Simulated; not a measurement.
Read the following structure.

```
Gd Si
1.0
     4.05931    0.00000    0.00000
    -2.02965    3.51546    0.00000
     0.00000    0.00000    4.07150
Gd Si
1 2
Direct
  0.00000 0.00000 0.00000
  0.66667 0.33333 0.50000
  0.33333 0.66667 0.50000
```

Q: Characterise the structure given above.

A: The stoichiometry is GdSi$_{2}$. It belongs to space group P6/mmm (No. 191) and has a primitive hexagonal lattice. Its structure type: AlB₂ type. It has 3 atoms to the cell (1 Gd, 2 Si). The neighbours of Gd are twelve Si at 3.10 Å. About every Si there are six Gd and three Si (3.10 Å to Gd, 2.34 Å to Si). The bonds build a three-dimensional framework.

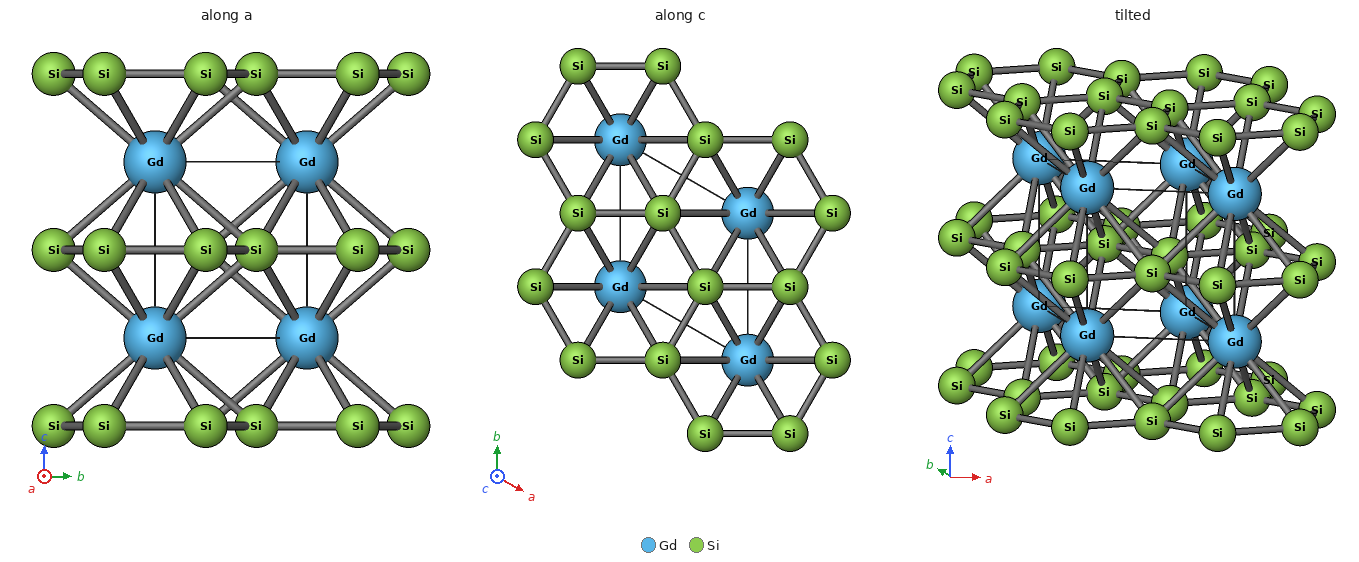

Shown here is a ball-and-stick view of the crystal, taken along the a axis, along the c axis and slightly off an axis. One conventional unit cell is framed, with atoms on its boundary repeated. Some atoms of the next cells are drawn as well. Colours: gadolinium blue, silicon green.

The starting point was a structure listed in the Materials Project. Earlier steps of the study may have refined or changed the cell and positions. It was run through an electronic-structure code as a DFT input.

At this level of theory the cell isn't at rest (stretched, at -5 GPa), so its distances can differ from those at equilibrium, the more so the softer the solid.

The run behind this (3 atoms in its input) needed 35 s of wall time on 2 threads of Arm Neoverse N1, with a peak memory of 0.51 GiB. Launch command: `dft run input.yaml --threads 2 --pin off --max-ram 6144MiB --backend cpu --events-out ev --progress --plain --runs-dir out`. The host was shared, and the program was a development build.
